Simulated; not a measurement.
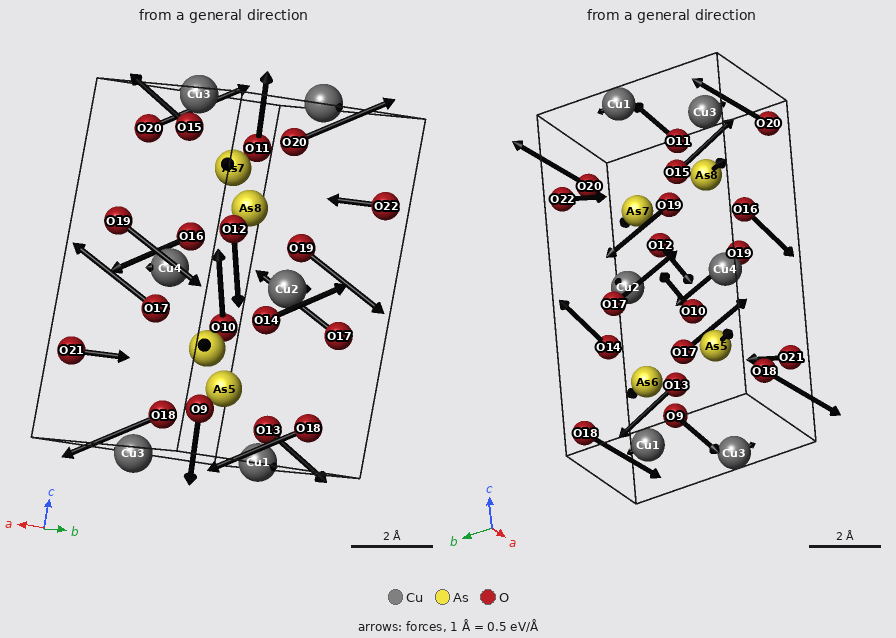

The figure gives a spheres-only picture of the atoms, viewed from two general directions. Atoms at the boundary of the simulation cell (the box) are drawn once for each face, edge or corner they touch. The arrows are the computed forces on the atoms.

System: Cu$_{2}$As$_{2}$O$_{7}$. All computed values are from DFT PBE, scalar-relativistic, plane waves, PAW. Settings: 420 eV cutoff, the zone sampled with 8×8×4 points, Gaussian smearing of 0.1 eV, collinear spins.

Are the atoms in equilibrium?

Answer. No. The atoms still feel forces of up to about 1.2 eV/Å, far above a usual threshold of 0.01 to 0.03 eV/Å.

Find the atom with the largest force.

Answer. O17, O18, O19 and O20, about 1.2 eV/Å.

The cell started as a measured structure from the Crystallography Open Database. Earlier steps of the study may have refined or changed the cell and positions. The program was used for an electronic-structure calculation on it.

The PBE single point behind this (22 atoms in its input) took 2 min (wall time) on 4 threads of Intel Xeon Platinum 8488C (Sapphire Rapids), with a peak memory of 3.6 GiB. The host was shared, and the program was a development build.
